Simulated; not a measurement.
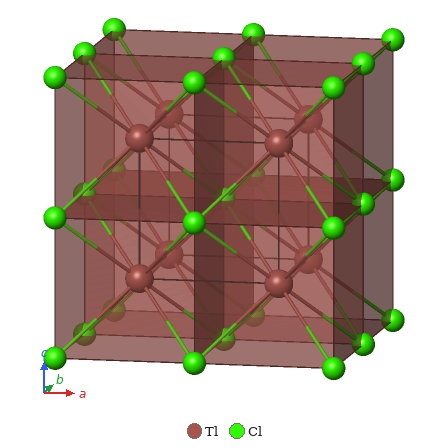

System: TlCl, space group Pm-3m (No. 221). The picture shows the conventional cell.

Starting cell:
```cif
data_structure
_symmetry_space_group_name_H-M 'P 1'
_symmetry_Int_Tables_number 1
_cell_length_a 3.8340
_cell_length_b 3.8340
_cell_length_c 3.8340
_cell_angle_alpha 90.000
_cell_angle_beta 90.000
_cell_angle_gamma 90.000
_cell_volume 56.36
loop_
_atom_site_label
_atom_site_type_symbol
_atom_site_fract_x
_atom_site_fract_y
_atom_site_fract_z
_atom_site_occupancy
Tl1 Tl 0.00000 0.00000 0.00000 1
Cl1 Cl 0.50000 0.50000 0.50000 1
```

Computed with an electronic-structure code: all-electron LAPW DFT, no spin polarisation; energies at scaled volumes of the given cell, shape and fractions fixed, counted from the fit's minimum, third-order Birch-Murnaghan fit. Level: PBEsol.

- k mesh: 7×7×7
- occupations: Fermi–Dirac
- smearing width: 0.05 eV
- potentials: all electron LAPW, scalar relativistic
- program settings: basis error eV/atom 0.0005

Describe the result: the energy against volume. The volume takes the values 26.49, 27.05, 27.62, 28.18, 28.74, 29.31, 29.87 Å³/atom.

A third-order Birch–Murnaghan fit gives V0 = 26.77 Å³/atom, B0 = 30 GPa and B′ = 5.2. The energy is 0.28 meV/atom at volume 26.49 Å³/atom and 26.81 meV/atom at 29.87 Å³/atom; the lowest computed point is at volume 27.05 Å³/atom (0.27 meV/atom).

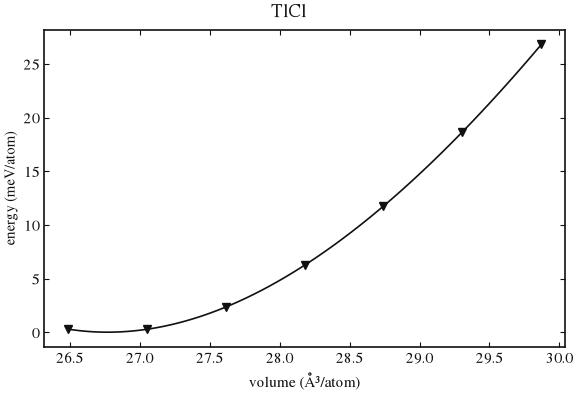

Limits of the calculation: spin-orbit coupling left out, heavy elements.

The PBEsol equation of state behind this (2 atoms in its input) took 44 s of wall time on one thread of Arm Neoverse V2. The host was shared, and the program was a development build.
